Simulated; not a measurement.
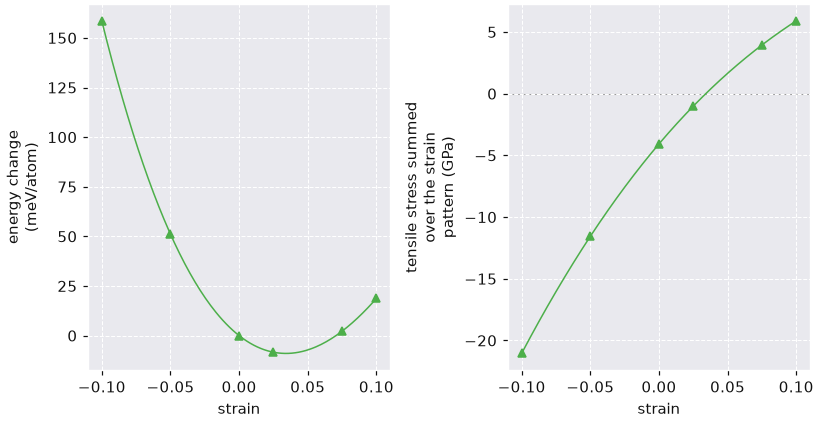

Energy change and tensile stress summed over the strain pattern against strain for CuTe, space group Pmmn (No. 59).

The energy falls towards positive values, so the start isn't a stationary minimum along this path. The energy change is 159 meV/atom at strain −0.100 and 19 meV/atom at 0.100; the lowest computed point is at strain 0.025 (−8 meV/atom), and no other minimum shows among the points. The tensile stress summed over the strain pattern rises from −21.1 GPa at strain −0.100 to 5.9 GPa at 0.100, and changes sign near 0.035.

How it was computed, with an electronic-structure code: homogeneous strain of a crystal along one Voigt pattern with engineering shear, fractional coordinates fixed, by plane-wave density functional theory with PAW datasets, free energies less that of the undisturbed cell; scalar-relativistic. Level: r2SCAN, no spin polarisation.

| setting | value |
| --- | --- |
| wave cutoff | 500 eV |
| k mesh | 16×12×8 |
| occupations | Gaussian |
| smearing width | 0.15 eV |
| k shift | (0, 0, 0) (mesh steps) |
| start | as given |
| strain pattern | (0, 0, 1, 0, 0, 0) (xx yy zz yz xz xy with engineering shear) |

Structure:
```xyz
4
Lattice="3.1000 0.0000 0.0000 0.0000 4.0200 0.0000 0.0000 0.0000 6.8600" Properties=species:S:1:pos:R:3 pbc="T T T"
Cu    0.0000    2.0100    3.0801
Cu    1.5500    0.0000    3.7799
Te    0.0000    0.0000    1.5298
Te    1.5500    2.0100    5.3302
```

Caveats: reference crystal is not relaxed.

Run times: 6 of the runs behind this (r2SCAN single point; inputs of 4 atoms) needed 2.2 to 2.7 min of wall time each (median 2.6 min), on one thread of Arm Neoverse V1 or Arm Neoverse V2. Launch command: `dft run input.yaml --threads 1 --pin off --max-ram 2560MiB --backend cpu --events-out ev --progress --plain --runs-dir out`. The hosts were shared with other jobs. The program was a development build.
